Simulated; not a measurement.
# LaGe3Ir (I4mm): reference runs, part 2 of 2

The steps go on from the part before.

### Step 10. Single point, PBE, 21.18 Å³/atom (volume scaled by 1.06)

File input.yaml:

```yaml
crystal:
  lattice:
    - [-2.2672280568, 2.2672280568, 5.1508423732]
    - [2.2672280568, -2.2672280568, 5.1508423732]
    - [2.2672280568, 2.2672280568, -5.1508423732]
  atoms:
    - { symbol: Ir, position: [0.23877015, 0.23877015, 0.0] }
    - { symbol: La, position: [0.57852601, 0.57852601, 0.0] }
    - { symbol: Ge, position: [0.00048547, 0.00048547, 0.0] }
    - { symbol: Ge, position: [0.84262793, 0.34262793, 0.5] }
    - { symbol: Ge, position: [0.34262793, 0.84262793, 0.5] }
hamiltonian:
  xc: pbe
  pseudopotentials: { kind: paw }
kpoints:
  mp_grid: { grid: [8, 8, 8] }
scf:
  occupations: { method: fermi_dirac, width: 0.05 }
output:
  forces: true
  stress: true
  eigenvalues: true
  write_density: true
  write_potential: true
  elf: true
  volumetric_format: npy
```

Potentials or basis: built-in PAW.

Started as:

```console
> dft run input.yaml --threads 2 --pin off --max-ram 5120MiB --backend cpu --events-out ev --progress --plain --runs-dir out
```

Output:

```text
Warning: RAYON_NUM_THREADS=2 ignored (pool sized by the plan → 2); use --threads N
Engine: dft, aarch64-unknown-linux-gnu
Pseudopotentials: kind: paw
Pseudopotential: Ir, paw, valence charge 17, recommended cutoff 420 eV (normal), Ir.paw
Pseudopotential: La, paw, valence charge 11, recommended cutoff 420 eV (normal), La.paw
Pseudopotential: Ge, paw, valence charge 14, recommended cutoff 420 eV (normal), Ge.paw
Functional definition: PBE
  parameter kappa = 0.804
  parameter beta = 0.06672455060314922
  exchange = pbe_x(kappa = kappa, mu = beta*pi^2/3)
  correlation = pbe_c(beta = beta)
Crystal: 5 atoms, lattice volume = 105.908 Å³
Basis set: ecut = 420 eV, 2057 PW (Γ), exchange–correlation on 90×90×90 points (8 copies of the dense FFT grid, shifted against one another)
Bands: 42, of which v1, the nominal top of the filled ones, is band 35 counted from 1 (34 counted from 0)
[... 44 lines left out ...]
  E_closure    = -0.000000  (closes the sum)
  Σ components = -31073.921280   (vs F -31073.921280, Δ=0.00e0)
--- Forces (eV/Å), atoms counted from 1 ---
  atom   1  Ir     0.00000000    -0.00000000     0.05965153
  atom   2  La     0.00000000     0.00000000    -0.05747988
  atom   3  Ge    -0.00000000     0.00000000     0.20919093
  atom   4  Ge     0.00000000     0.00000000    -0.10571514
  atom   5  Ge     0.00000000    -0.00000000    -0.10571514
  max |Σ_I F_I| component: 6.77e-5 eV/Å
--- Stress (GPa, compression-positive) ---
       -3.960211       0.000000      -0.000000
        0.000000      -3.960211       0.000000
       -0.000000       0.000000      -4.042249
  P = ⅓ Tr σ = -3.9876 GPa (-39.876 kbar)
--- Band table (eV; the first three rows and the last of 59) ---
  k-point 0: bands = ["-78.8194", "-35.7460", "-35.7460", "-35.7103", "-19.8193", "-11.5278", "-11.5060", "-11.4958", "-11.4904", "-11.4904", "-11.4223", "-11.4019", "-11.3903", "-11.3903", "-11.3827", "-11.3140", "-11.2967", "-11.2606", "-11.2529", "-11.2529", "-3.6042", "-3.4831", "-3.4831", "1.4202", "5.8143", "5.8336", "8.5540", "8.5540", "9.3036", "10.1262", "10.5733", "10.6371", "11.7939", "11.7939", "13.1004", "13.1004", "14.2856", "14.3273", "14.8363", "14.8495", "14.8495", "14.9643"]
  k-point 1: bands = ["-78.8194", "-35.7461", "-35.7461", "-35.7103", "-19.8171", "-11.5258", "-11.5000", "-11.4984", "-11.4898", "-11.4896", "-11.4284", "-11.3995", "-11.3939", "-11.3903", "-11.3826", "-11.3138", "-11.2962", "-11.2618", "-11.2531", "-11.2531", "-3.5988", "-3.5178", "-3.5055", "1.6716", "5.4891", "5.8085", "8.1922", "8.7051", "9.6403", "10.3639", "10.5777", "10.6052", "11.8867", "11.8940", "12.1277", "12.7477", "14.5412", "14.6219", "14.8201", "14.8299", "14.8631", "14.9796"]
  k-point 2: bands = ["-78.8193", "-35.7465", "-35.7465", "-35.7101", "-19.8121", "-11.5214", "-11.5048", "-11.4891", "-11.4883", "-11.4851", "-11.4437", "-11.4020", "-11.3930", "-11.3901", "-11.3823", "-11.3132", "-11.2941", "-11.2636", "-11.2545", "-11.2540", "-3.6040", "-3.5666", "-3.5591", "2.3426", "4.8902", "5.6347", "7.9054", "9.0516", "9.4534", "9.8834", "10.4828", "11.2027", "11.3182", "11.5458", "12.1354", "13.3959", "14.5151", "14.7484", "14.8090", "14.8422", "14.9153", "14.9711"]
  k-point 58: bands = ["-78.8194", "-35.7460", "-35.7460", "-35.7104", "-19.8183", "-11.5285", "-11.5058", "-11.4957", "-11.4904", "-11.4904", "-11.4223", "-11.4001", "-11.3902", "-11.3902", "-11.3836", "-11.3142", "-11.2963", "-11.2612", "-11.2528", "-11.2528", "-3.7002", "-3.4886", "-3.4886", "2.1435", "4.5641", "5.6658", "8.9657", "8.9729", "8.9729", "10.6154", "10.8389", "10.8389", "11.0518", "12.8014", "13.9949", "13.9949", "14.0827", "14.4203", "14.7845", "14.8277", "14.9302", "14.9302"]
```

rho_z.tsv:

```text
# z_ang	rho[e/angstrom^3]
# format = dft-planar-average/11
# lattice	-2.267228057	2.267228057	5.150842373
# lattice	2.267228057	-2.267228057	5.150842373
# lattice	2.267228057	2.267228057	-5.150842373
# sites	5
# site	77	0.000000000	0.000000000	2.459734812
# site	57	0.000000000	0.000000000	5.959792573
# site	32	0.000000000	0.000000000	0.005001159
# site	32	0.000000000	2.267228057	3.529644920
# site	32	2.267228057	0.000000000	3.529644920
0.000000	1.219124e0
0.134828	1.187635e0
0.269657	1.102283e0
0.404485	9.851891e-1
0.539313	8.601208e-1
0.674142	7.434833e-1
[... 37 lines left out ...]
5.797618	1.102283e0
5.932446	1.187635e0
```

v_z.tsv:

```text
# z_ang	v_es[eV]	v_tot[eV]
# format = dft-planar-average/11
# xc	pbe
# density_cutoff_ev	1680
# datasets	Ir=:simpson_from_first_knot:soft	La=:simpson_from_first_knot:soft	Ge=:simpson_from_first_knot:soft
# lattice	-2.267228057	2.267228057	5.150842373
# lattice	2.267228057	-2.267228057	5.150842373
# lattice	2.267228057	2.267228057	-5.150842373
# sites	5
# site	77	0.000000000	0.000000000	2.459734812
# site	57	0.000000000	0.000000000	5.959792573
# site	32	0.000000000	0.000000000	0.005001159
# site	32	0.000000000	2.267228057	3.529644920
# site	32	2.267228057	0.000000000	3.529644920
0.000000	1.593201e0	-1.068835e1
0.134828	1.650482e0	-1.061226e1
0.269657	1.825384e0	-1.038148e1
0.404485	2.124776e0	-9.990204e0
0.539313	2.553945e0	-9.433710e0
0.674142	3.111849e0	-8.713048e0
[... 37 lines left out ...]
5.797618	1.825384e0	-1.038148e1
5.932446	1.650482e0	-1.061226e1
```

Wall time 20 s (2 threads of Arm Neoverse V1, shared host); peak memory 0.54 GiB.

What came out:

- Free energy: -31073.9213 eV
- Pressure: -4.0 GPa
- Largest force: 0.209 eV/Å
- Band gap on the k mesh: none (metal or under the smearing width)

### Step 11. Equation of state, PBE

No new run: the results of the series are fitted here.

What came out:

| Property | Result |
| --- | --- |
| Equilibrium volume | 20.36 Å³/atom |
| Bulk modulus at fixed shape and positions | 111 GPa |
| Pressure derivative of the bulk modulus | 4.7 |

Energy against volume, from the lowest point:
```
volume (Å³/atom)  energy (meV/atom)
          18.784              49.52
          19.183              26.54
          19.583              11.15
          19.983               2.55
          20.382               0.00
          20.782               2.87
          21.182              10.57
```

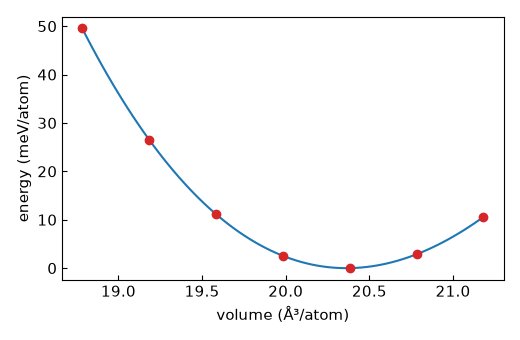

E(V) and its fit.

Caveat: the cell was scaled at fixed shape and fractional positions, which overstates the stiffness of a crystal with free parameters, most of all of layers and chains. Spin-orbit coupling is left out, which matters for the levels of Ir, La.

### Step 12. The runs side by side

| task | cell | gap on the mesh (eV) | pressure (GPa) | largest force (eV/Å) |
| --- | --- | --- | --- | --- |
| single point | as given | none | 2.2 | 0.10 |
| single point | atoms moved at random, drawn with an rms of 0.05 Å | none | 2.8 | 0.87 |
| equation of state | as given | - | - | - |

Alike in all rows: level PBE; potentials or basis built-in PAW; no spin polarisation; k mesh 8 × 8 × 8; cutoff (eV) 420; smearing fermi-dirac 0.05 eV.

Caveats: the cell was scaled at fixed shape and fractional positions, which overstates the stiffness of a crystal with free parameters, most of all of layers and chains (some runs).

Total energies depend on the potentials used, so only differences within one code and one set of settings carry meaning.
